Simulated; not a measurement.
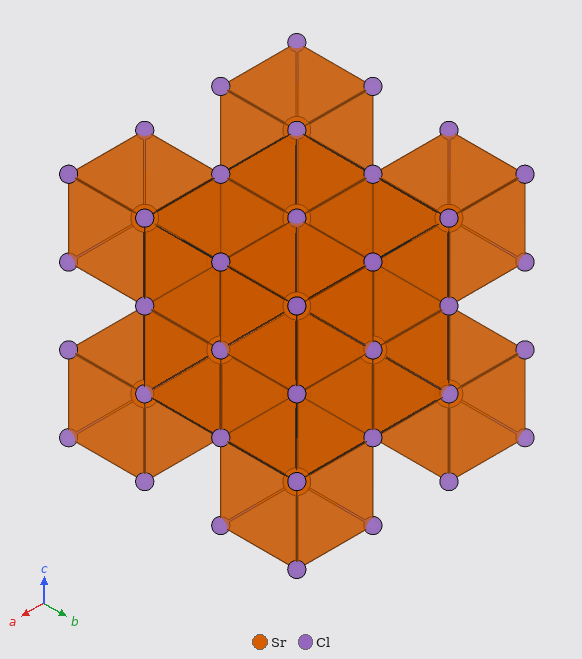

Structure drawing (polyhedral), viewed along [111]. One conventional unit cell is framed, with atoms on its boundary repeated. A few atoms beyond the faces are included.

Cell constants: a = 7.04 Å, b = 7.04 Å, c = 7.04 Å, α = 90.00°, β = 90.00°, γ = 90.00°.

Connected in the drawing: Cl–Sr up to 3.84 Å (cut-off distances).

The composition is SrCl₂.

Q: To which lattice type does it belong?

A: Face-centred cubic.

Q: What is the coordination of Sr?

A: Each Sr has eight Cl in a cubic arrangement at about 3.0 Å.

Q: How many neighbours does Cl have, and of what kind?

A: Four Sr in a tetrahedral arrangement at about 3.0 Å.

Q: In how many dimensions do the bonds extend?

A: The bonds build a three-dimensional framework.

Q: How do the coordination polyhedra connect to each other, and what are they?

A: The polyhedra are SrCl8 cubes; they share edges.

Starting structure: a structure as deposited in the Crystallography Open Database, with elements exchanged, so it need not be a known form of the compound. Earlier steps of the study may have refined or changed the cell and positions. A calculation with the program used it as input.

Timing: the run behind this (3 atoms in its input, 2 SCF iterations) needed 3.9 s on one thread of Arm Neoverse V1, with a peak memory of 0.31 GiB. Command: `dft run input.yaml --threads 1 --pin off --max-ram 2560MiB --backend cpu --events-out ev --progress --plain --runs-dir out`. The host was shared, and the program was a development build.
